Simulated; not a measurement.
Dielectric-response calculation, with input and output: GaS

GaS (P6₃/mmc, 8 atoms in the cell), computed with DFT, PBE, plane waves, PAW, no spin polarisation.

The structure derives from an entry of the Crystallography Open Database. The geometry comes from this level: r2scan-rvv10. Figures and captions count atoms from 1; the log counts them from 0 in places.

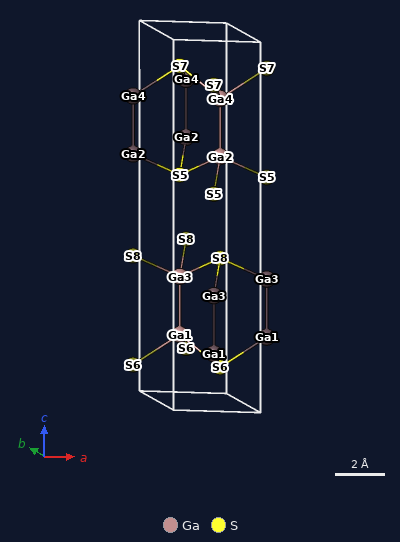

*The structure (ball-and-stick view of the cell of the calculation, seen slightly off an axis; neighbours outside the cell are drawn fainter; atoms are numbered from 1 in the order of the input).*

Near neighbours in the crystal (not all of them lie inside the picture): Ga has 1 Ga at 2.44 Å and 3 S at 2.33 Å; S has 3 Ga at 2.33 Å.

Input file
```yaml
crystal:
  lattice:
    - [3.5795059867, 0.0, 0.0]
    - [-1.7897529933, 3.0999431175, 0.0]
    - [0.0, 0.0, 15.5631239447]
  atoms:
    - { symbol: Ga, position: [0.3333333333, 0.6666666667, 0.17169523] }
    - { symbol: Ga, position: [0.6666666667, 0.3333333333, 0.67169523] }
    - { symbol: Ga, position: [0.3333333333, 0.6666666667, 0.32830477] }
    - { symbol: Ga, position: [0.6666666667, 0.3333333333, 0.82830477] }
    - { symbol: S, position: [0.3333333333, 0.6666666667, 0.6028569187] }
    - { symbol: S, position: [0.6666666667, 0.3333333333, 0.1028569187] }
    - { symbol: S, position: [0.3333333333, 0.6666666667, 0.8971430813] }
    - { symbol: S, position: [0.6666666667, 0.3333333333, 0.3971430813] }
kpoints:
  mp_grid: { grid: [6, 6, 2] }
hamiltonian:
  xc: pbe
scf:
  occupations: { method: fixed }
dielectric: {}
```

Run as:
```bash
dft run input.yaml --threads 8 --pin off --max-ram 20275MiB --backend cpu --events-out ev --progress --plain --runs-dir out
```

The program's output
```
Engine: dft, x86_64-unknown-linux-gnu
Pseudopotentials: kind: paw
Pseudopotential: Ga, paw, valence charge 13, recommended cutoff 420 eV (normal), Ga.paw
Pseudopotential: S, paw, valence charge 6, recommended cutoff 420 eV (normal), S.paw
Functional definition: PBE
  parameter kappa = 0.804
  parameter beta = 0.06672455060314922
  exchange = pbe_x(kappa = kappa, mu = beta*pi^2/3)
  correlation = pbe_c(beta = beta)
Crystal: 8 atoms, lattice volume = 172.693 Å³
Basis set: ecut = 420 eV, 3335 PW (Γ), exchange–correlation on 48×48×216 points (8 copies of the dense FFT grid, shifted against one another)
Bands: 46, of which v1, the nominal top of the filled ones, is band 38 counted from 1 (37 counted from 0)
Symmetry: 24 space group operations
k-points: 26 of 72 (irreducible under 2 space group operations, time reversal used)
Non-local potential: Ga, projectors of the file, l = 0: 2, l = 1: 2, l = 2: 3, l = 3: 1
Non-local potential: S, projectors of the file, l = 0: 2, l = 1: 2, l = 2: 2
PAW form: soft (Blöchl's): semilocal exchange-correlation on the pseudo side does not see the compensation charge
PAW one-centre angular grid: Ga, 590 points (default); XC on 64 Gauss nodes
PAW one-centre angular grid: S, 110 points (default); XC on 64 Gauss nodes
Initial density: superposition of atomic densities (neutral atoms: chi_scale 0, normalization atom), corrected by the library's trained network
Initial wavefunctions: pseudopotential atomic-orbital guess
Functional: x = pbe(κ = 0.804, μ = 0.2195149727645171), c = pbe(β = 0.06672455060314922)
SCF iter   1: F=—  HF=-18745.451530 eV  |F-HF|=—  |Δ(HF+E_count)|=         —  Δρ=1.24e-3  dr2=2.12e-3  ethr=1.77e-3  ⟨swp⟩=4.7  Hψ=3856  notcnv=0  defer=140
preconditioner: auto → Resta (q_TF=auto, 2.379 Å⁻¹)  ε∞=4.0  [insulator: Δε(μ)=1.612 eV  Ē_g=14.222 eV  n_scr=52 (ndim 8)  ℏωp=24.6 eV  f_vac=0.041  ε∞_Penn≈4.0]
SCF iter   2: F=—  HF=-18745.451490 eV  |F-HF|=—  |Δ(HF+E_count)|=   3.97e-5  Δρ=6.51e-4  dr2=5.15e-4  ethr=2.79e-6  ⟨swp⟩=2.2  Hψ=2450  notcnv=0  defer=156
SCF iter   3: F=—  HF=-18745.451925 eV  |F-HF|=—  |Δ(HF+E_count)|=   4.35e-4  Δρ=1.96e-4  dr2=4.23e-5  ethr=6.78e-7  ⟨swp⟩=2.0  Hψ=2135  notcnv=0  defer=156
SCF iter   4: F=—  HF=-18745.451919 eV  |F-HF|=—  |Δ(HF+E_count)|=   5.74e-6  Δρ=6.96e-5  dr2=6.55e-6  ethr=5.56e-8  ⟨swp⟩=2.0  Hψ=2083  notcnv=0  defer=109
SCF iter   5: F=—  HF=-18745.451926 eV  |F-HF|=—  |Δ(HF+E_count)|=   6.29e-6  Δρ=2.09e-5  dr2=1.01e-6  ethr=8.62e-9  ⟨swp⟩=3.0  Hψ=2083  notcnv=0  defer=102
SCF iter   6: F=—  HF=-18745.451927 eV  |F-HF|=—  |Δ(HF+E_count)|=   1.61e-6  Δρ=7.26e-6  dr2=1.27e-7  ethr=1.33e-9  ⟨swp⟩=2.0  Hψ=1515  notcnv=0  defer=102
SCF iter   7: F=—  HF=-18745.451927 eV  |F-HF|=—  |Δ(HF+E_count)|=   1.77e-7  Δρ=2.04e-6  dr2=1.62e-8  ethr=1.67e-10  ⟨swp⟩=3.0  Hψ=2101  notcnv=0  defer=102
SCF iter   8: F=—  HF=-18745.451927 eV  |F-HF|=—  |Δ(HF+E_count)|=   7.17e-9  Δρ=4.45e-7  dr2=3.80e-10  ethr=2.13e-11  ⟨swp⟩=2.2  Hψ=1635  notcnv=0  defer=102
SCF iter   9: F=-18745.451927 eV  HF=-18745.451927 eV  |F-HF|=3.27e-11  |Δ(HF+E_count)|=  4.44e-10  Δρ=9.19e-8  dr2=2.22e-11  ethr=1.00e-12  ⟨swp⟩=10.0  Hψ=4433  notcnv=0
SCF 1 converged in 9 iterations: F = -18745.451927 eV  dr2 = 2.22e-11
  greatest PAW one-centre occupation: 0.995 electrons in one spin orbital (limit 2), on the Ga atom at site 2 (counted from 0), in its partial waves of l = 2
DFPT response loops at Γ: preconditioner auto → Resta (q_TF=auto, 2.379 Å⁻¹)  ε∞=6.1 (no band partly filled); β = 1.00, the filter's whole step (`scf.mixing.beta` (0.50) is not read by the response loops at its default; to damp them type it under 1.00, their step now; it binds the ground state too); Broyden in place of MSR1
── the response to a field inside a basis, on 14×14×4 k-points: an SCF that follows is theirs, and a resumed run solves both again ──
Bands: 39, of which v1, the nominal top of the filled ones, is band 38 counted from 1 (37 counted from 0)
k-points: 112 of 784 (irreducible under 8 space group operations)
Initial density: handed on by an earlier stage of this run
Initial wavefunctions: pseudopotential atomic-orbital guess (no wavefunctions were taken with the density)
Eigensolver: Dense (112 Hₖ)
SCF iter   1: F=—  HF=-18745.154133 eV  |F-HF|=—  |Δ(HF+E_count)|=         —  Δρ=5.53e-4  dr2=2.29e-4  ethr=1.00e-1
preconditioner: auto → Resta (q_TF=auto, 2.379 Å⁻¹)  ε∞=4.7  [insulator: Δε(μ)=1.696 eV  Ē_g=12.868 eV  n_scr=52 (ndim 8)  ℏωp=24.6 eV  f_vac=0.043  ε∞_Penn≈4.7]
SCF iter   2: F=—  HF=-18745.154197 eV  |F-HF|=—  |Δ(HF+E_count)|=   6.32e-5  Δρ=2.98e-4  dr2=6.62e-5  ethr=3.02e-7
SCF iter   3: F=—  HF=-18745.154236 eV  |F-HF|=—  |Δ(HF+E_count)|=   3.94e-5  Δρ=1.09e-4  dr2=1.36e-5  ethr=8.71e-8
SCF iter   4: F=—  HF=-18745.154237 eV  |F-HF|=—  |Δ(HF+E_count)|=   4.19e-7  Δρ=2.01e-5  dr2=9.06e-7  ethr=1.78e-8
SCF iter   5: F=-18745.154237 eV  HF=-18745.154237 eV  |F-HF|=3.23e-8  |Δ(HF+E_count)|=   6.68e-7  Δρ=3.92e-6  dr2=4.17e-8  ethr=1.19e-9
SCF 1 converged in 5 iterations: F = -18745.154237 eV  dr2 = 4.17e-8
  greatest PAW one-centre occupation: 0.994 electrons in one spin orbital (limit 2), on the Ga atom at site 2 (counted from 0), in its partial waves of l = 2
DFPT response loops at Γ: preconditioner auto → Resta (q_TF=auto, 2.379 Å⁻¹)  ε∞=5.9 (no band partly filled); β = 1.00, the filter's whole step (`scf.mixing.beta` (0.50) is not read by the response loops at its default; to damp them type it under 1.00, their step now; it binds the ground state too); Broyden in place of MSR1
SCF converged after 9 iterations
Free energy (F): -18745.451927 eV
Harris-Foulkes:  -18745.451927 eV  (|F-HF|=3.27e-11)
Internal energy: -18745.451927 eV  (E = F + TS)
E sigma→0 (E₀):  -18745.451927 eV
Fermi energy:    6.299286 eV
--- Per-component energies (eV) ---
  E_band       = -318.724556
  E_kinetic    = 890.517431
  E_local      = -10177.572295  (includes V_loc(G=0)·N_el)
  E_nonlocal   = 1815.132674
  E_hartree    = 4700.904535
  E_xc         = -664.530585
  E_vxc        = -581.319745  (∫ρ·V_xc dr)
  E_paw        = -10358.219283  (= ΣΔE_a)
  E_vpaw       = -1667.291021  (= ΣTr[D̂ρ^β])
  E_aug_tail   = -0.000464  (compensation charges beyond the density's cutoff)
  E_ewald      = -4951.683941
  E_smearing   = -0.000000  (= −TS)
  E_closure    = 0.000000  (closes the sum)
  Σ components = -18745.451927   (vs F -18745.451927, Δ=0.00e0)
--- Band table (eV; the first three rows and the last of 26) ---
  k-point 0: bands = ["-8.6656", "-8.6616", "-8.5215", "-8.5215", "-8.5213", "-8.5213", "-8.4643", "-8.4643", "-8.4643", "-8.4643", "-8.4328", "-8.4328", "-8.4328", "-8.4328", "-8.4091", "-8.3871", "-8.2751", "-8.2751", "-8.2750", "-8.2750", "-7.9263", "-7.7684", "-7.5825", "-7.4177", "-0.6412", "-0.2375", "1.7825", "2.8554", "4.6824", "4.6824", "4.7687", "4.7687", "4.7830", "4.7830", "4.8724", "4.8724", "4.9452", "6.2993", "8.0550", "8.6674", "9.1893", "9.3796", "10.9243", "10.9243", "11.0203", "11.0203"]
  k-point 1: bands = ["-8.6636", "-8.6636", "-8.5214", "-8.5214", "-8.5214", "-8.5214", "-8.4643", "-8.4643", "-8.4643", "-8.4643", "-8.4328", "-8.4328", "-8.4328", "-8.4328", "-8.3986", "-8.3986", "-8.2750", "-8.2750", "-8.2750", "-8.2750", "-7.8636", "-7.8636", "-7.4834", "-7.4834", "-0.4635", "-0.4635", "2.2785", "2.2785", "4.7093", "4.7093", "4.7093", "4.7093", "4.8440", "4.8440", "4.8440", "4.8440", "5.6251", "5.6251", "8.4368", "8.4368", "9.2719", "9.2719", "10.9694", "10.9694", "10.9694", "10.9694"]
  k-point 2: bands = ["-8.7035", "-8.6945", "-8.6061", "-8.5921", "-8.5726", "-8.5691", "-8.5128", "-8.5126", "-8.4472", "-8.4472", "-8.4415", "-8.4414", "-8.4253", "-8.4252", "-8.3355", "-8.3320", "-8.2771", "-8.2770", "-8.2353", "-8.2352", "-7.5473", "-7.4035", "-7.2719", "-7.1108", "-0.4152", "-0.1137", "1.9189", "2.3420", "3.1025", "3.2793", "3.3035", "3.9277", "4.2678", "4.3773", "4.4100", "4.5271", "5.2966", "6.1037", "9.1529", "9.3940", "9.4091", "9.6651", "10.8749", "11.0685", "11.3991", "11.4081"]
  k-point 25: bands = ["-8.8090", "-8.8090", "-8.7391", "-8.7391", "-8.5744", "-8.5744", "-8.5141", "-8.5141", "-8.4531", "-8.4531", "-8.4051", "-8.4051", "-8.3994", "-8.3994", "-8.3295", "-8.3295", "-8.2895", "-8.2895", "-8.1527", "-8.1527", "-6.1365", "-6.1365", "-5.9682", "-5.9682", "-0.9679", "-0.9679", "-0.0862", "-0.0862", "2.1583", "2.1583", "2.6681", "2.6681", "2.8022", "2.8022", "3.8893", "3.8893", "4.6804", "4.6804", "8.7368", "8.7368", "9.3094", "9.3094", "10.6086", "10.6086", "11.3600", "11.3600"]
--- Dielectric response (ions clamped): 3 representative field directions + reference, inside a basis on a mesh of 784 k-points (Σ response iterations 21) ---
  ε∞ (high-frequency dielectric tensor):
        6.876360    -0.000000     0.000000
       -0.000000     6.876360     0.000000
        0.000000     0.000000     5.158329
  Born effective charges Z* (e; rows j = field, columns β = displacement):
    site 0:
         2.25334   -0.00000    0.00000
        -0.00000    2.25334   -0.00000
         0.00000   -0.00000    0.94236
    site 1:
         2.25334   -0.00000   -0.00000
        -0.00000    2.25334    0.00000
        -0.00000    0.00000    0.94236
    site 2:
         2.25334   -0.00000   -0.00000
        -0.00000    2.25334    0.00000
        -0.00000    0.00000    0.94236
    site 3:
         2.25334   -0.00000    0.00000
        -0.00000    2.25334   -0.00000
         0.00000   -0.00000    0.94236
    site 4:
        -2.25334    0.00000   -0.00000
         0.00000   -2.25334    0.00000
        -0.00000    0.00000   -0.94236
    site 5:
        -2.25334    0.00000    0.00000
         0.00000   -2.25334   -0.00000
         0.00000   -0.00000   -0.94236
    site 6:
        -2.25334    0.00000    0.00000
         0.00000   -2.25334   -0.00000
         0.00000   -0.00000   -0.94236
    site 7:
        -2.25334    0.00000   -0.00000
         0.00000   -2.25334    0.00000
        -0.00000    0.00000   -0.94236
  Z* charge neutrality: 2.372e-2 e pre-enforcement
  solved inside a basis spanned on kpoints, on 14×14×4 k-points, its susceptibility summed on 16×16×4: ε∞ is read to err by 4.6e-2, Z* by 2.2e-2 e (field_mesh: kpoints solves on kpoints); Z* is corrected for what the basis lacks
```

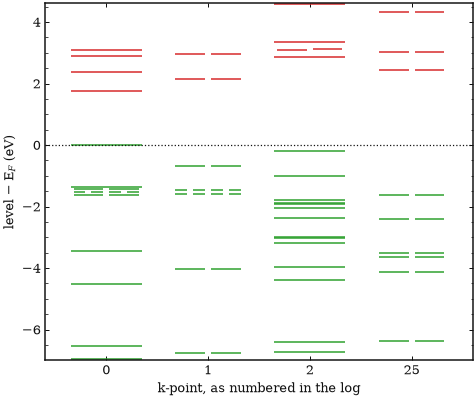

*Kohn–Sham levels near the Fermi level (dotted) at the few k-points that the log prints; levels within 0.02 eV of each other stand side by side.*

Among these points the highest filled and lowest empty levels are 1.76 eV apart; the gap on the full mesh, 1.62 eV, has an edge at a point that isn't printed.

Results in brief

- outcome: converged
- space group (tolerance 0.01 Å): P6₃/mmc (194)
- electrons treated: 76
- free energy: −18745.4519 eV
- Fermi energy: 6.299 eV
- gap on the k-point mesh: 1.62 eV
- ε∞ (xx, yy, zz): 6.88, 6.88, 5.16
- Born charges (mean of the diagonal): all 4 Ga atoms (1.82 e); all 4 S atoms (−1.82 e)
- hardware: 8 threads of Intel Xeon @ 2.70GHz, 189 GiB of memory available, shared host
- wall time: 73 s (CPU time 7.6 min)
- peak memory: 2.1 GiB
